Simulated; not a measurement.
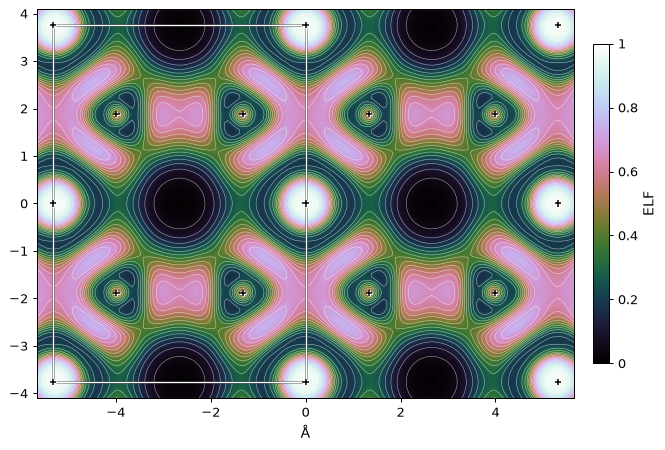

The ELF on a plane through atoms (crosses mark nuclei in the plane).

The calculation used DFT PBEsol, scalar-relativistic, plane waves, PAW.

Candidates:
A. NiGe (slab), a = 3.44 Å, b = 5.31 Å, c = 25.90 Å, α = 90.00°, β = 90.00°, γ = 90.00°. Computed without spin polarisation.
B. Co3Si6F (slab), a = 3.76 Å, b = 3.76 Å, c = 25.64 Å, α = 90.00°, β = 90.00°, γ = 90.00°. Computed without spin polarisation.
C. CoSi2, a = 5.31 Å, b = 5.31 Å, c = 5.31 Å, α = 90.00°, β = 90.00°, γ = 90.00°. Space group Fm-3m; computed without spin polarisation.

Q: Which system is this?

A: Candidate C: CoSi2 on the (011) plane of the conventional cell, which holds Co and Si. Co–Si (2.30 Å): the ELF peaks at about 0.75 in the valence shell of Si, 0.9 Å from its nucleus, and is about 0.50 at the midpoint.

Timing: 3 timed runs behind this (inputs of 3 to 16 atoms) took 44 s to 3.4 min of wall time each, on 1 to 4 threads of AMD EPYC 7R43 (Zen 3) or Intel Xeon 6975P-C (Granite Rapids). The hosts were shared, so the times are rough. The program was a development build.
